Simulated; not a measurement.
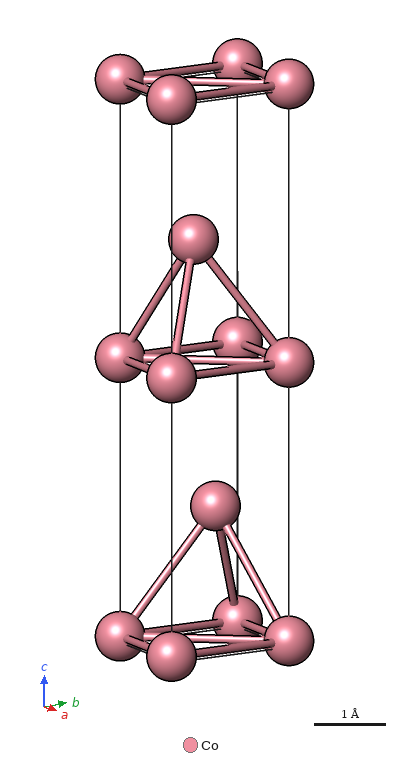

This ball-and-stick model is shown slightly off an axis. The outline marks the conventional unit cell. Cell: a = 2.46 Å, b = 2.46 Å, c = 7.96 Å, α = 90.00°, β = 90.00°, γ = 120.00°.

Provenance: a structure listed in the Materials Project. The cell was then strained or its atoms displaced on purpose. An electronic-structure calculation with the program was run on it.

What can be read from this drawing?

The element is cobalt. The atoms follow space group P6_3mc (No. 186); the Bravais lattice is primitive hexagonal. The cell holds four atoms. Within bonding distance, the neighbour counts come to Co 9. Some metal-metal contacts may not be counted.

The calculation used DFT PBEsol, scalar-relativistic, plane waves, PAW, with cutoff 420 eV, the zone sampled with 24×24×6 points, Gaussian smearing of 0.15 eV, collinear spins.

Which atoms carry magnetic moments in this run, and how do they order?

The state reached is ferromagnetic. Sizes: Co 1.7 μB; net moment 6.4 μB in the run's cell of 4 atoms.

What does the calculation say: metal or gapped?

No gap: in this calculation bands cross the Fermi level.

Has the structure come to rest?

No. The largest force is 1.76 eV/Å, on Co. The pressure is 5.3 GPa, so the cell would expand. The stress isn't hydrostatic: its largest component is 9.1 GPa in size.

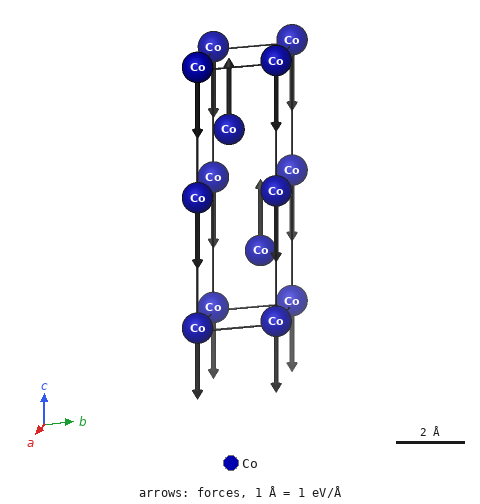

The forces as arrows. The run's cell of 4 atoms is drawn.

The PBEsol single point behind this (4 atoms in its input) took 23 s of wall time on 2 threads of AMD EPYC 9R45 (Zen 5), with a peak memory of 1 GiB. Launch command: `dft run input.yaml --threads 2 --pin off --max-ram 5120MiB --backend cpu --events-out ev --progress --plain --runs-dir out`. The host was shared, and the program was a development build.
